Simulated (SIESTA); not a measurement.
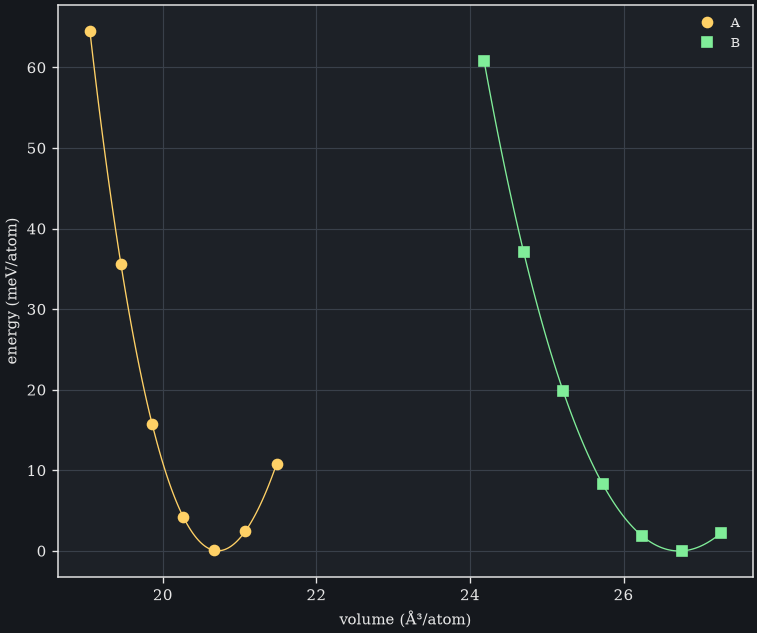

The figure compares two calculations of the energy against volume, each curve from its own zero. The first is for SnSe₂, space group P-3m1 (No. 164).

The cell holds 3 atoms.

How it was computed, with SIESTA 5.4.2: DFT in numerical atomic orbitals with pseudopotentials, no spin polarisation; energies at scaled volumes of the given cell, shape and fractions fixed, counted from the fit's minimum, third-order Birch-Murnaghan fit. Level: PBEsol with D3(BJ).

k mesh 8×8×5; occupations Fermi–Dirac; smearing width 0.05 eV; potentials PseudoDojo 0.4 standard, converted to PSML, two zetas on semicore shells; program settings basis DZP, mesh cutoff 500 Ry.

In the second, Sn is replaced by Pt on all its sites, which gives PtSe₂ in the same structure.

### Which of A and B is the second calculation, and what did the change do?

A. The equilibrium volume falls from 26.72 to 20.72 Å³/atom (−22 %) and the bulk modulus rises from 66.7 to 131.3 GPa (+97 %).

For SnSe₂, limits of the calculation: the atomic fractions, and in a volume scan the shape, are frozen while scaling, which makes layered, chain and framework solids too stiff.

For PtSe₂, limits of the calculation: mulliken charges of long orbitals; short basis over semicore shells; spin-orbit coupling left out, heavy elements; the atomic fractions, and in a volume scan the shape, are frozen while scaling, which makes layered, chain and framework solids too stiff.

V0 and the bulk modulus come from third-order Birch–Murnaghan fits.

Cost: of two timed runs behind this (PBEsol+D3(BJ) equation of state; inputs of 3 atoms), the shorter took 4.8 min of wall time and the longer 6.7 min, on one thread of Intel Xeon 6975P-C (Granite Rapids) or Intel Xeon Platinum 8375C (Ice Lake). The hosts were shared, so the times are rough.
